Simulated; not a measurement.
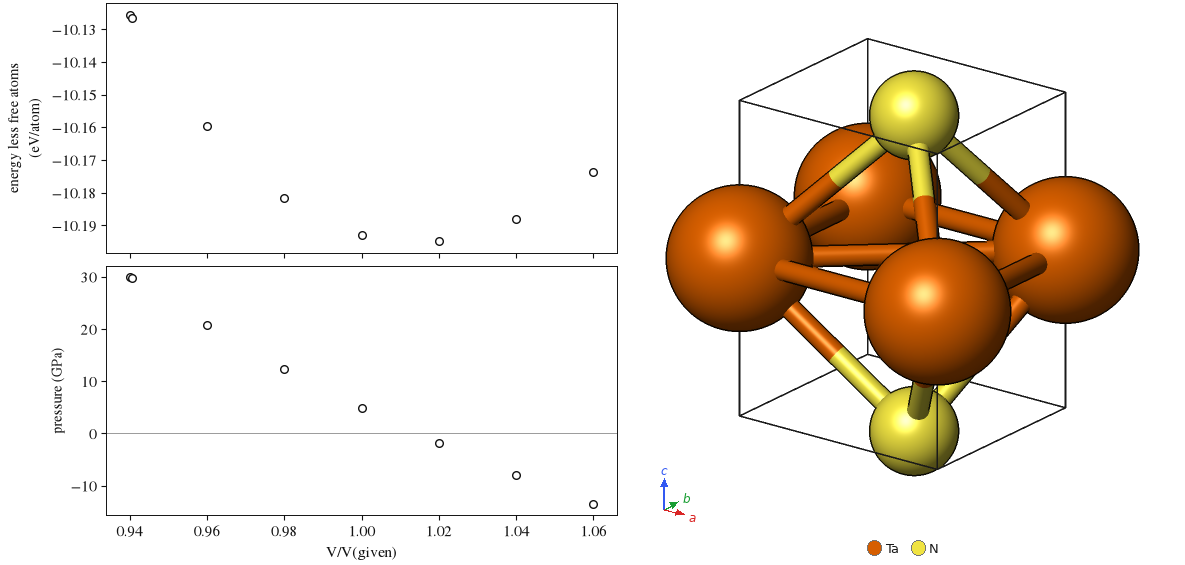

The figure shows the energy less free atoms and pressure against V/V(given) for TaN, space group P-6m2 (No. 187). The conventional cell is drawn beside the plot.

Cell as given: a = 2.938 Å, b = 2.938 Å, c = 2.883 Å, α = 90.00°, β = 90.00°, γ = 120.00°; 2 atoms.

Calculation: periodic Kohn-Sham DFT of a crystal at fixed atoms, scaled to the stated factor times the given cell; pressure positive in compression, energy less spherical unpolarised free atoms. Level: PBE.

- method: all-electron LAPW
- relativity: scalar
- k mesh: 12×12×10
- occupations: Fermi–Dirac
- smearing width: 0.02 eV
- basis error target: 0.5 (meV/atom)
- nucleus: Gaussian

V(given) is 10.78 Å³/atom.

The points at V/V(given) 0.9700, 0.9900, 1.0100 and 1.0300 are left out of the plot. What values does the calculation give there?

```csv
V/V(given),energy less free atoms (eV/atom),pressure (GPa)
0.9700,-10.1719,16.4
0.9900,-10.1886,8.5
1.0100,-10.1951,1.4
1.0300,-10.1926,-5.0
```

Caveats: no spin-orbit coupling on heavy atoms; the atomic fractions, and in a volume scan the shape, are frozen while scaling, which makes layered, chain and framework solids too stiff.

Run times: 11 timed runs behind this (inputs of 2 atoms) took 51 to 62 s of wall time each (median 54 s), on one thread of Arm Neoverse V2. Launch command: `dft run input.yaml --threads 1 --pin off --max-ram 3072MiB --backend cpu --events-out ev --progress --plain --runs-dir out`. The hosts were shared with other jobs. The program was a development build.
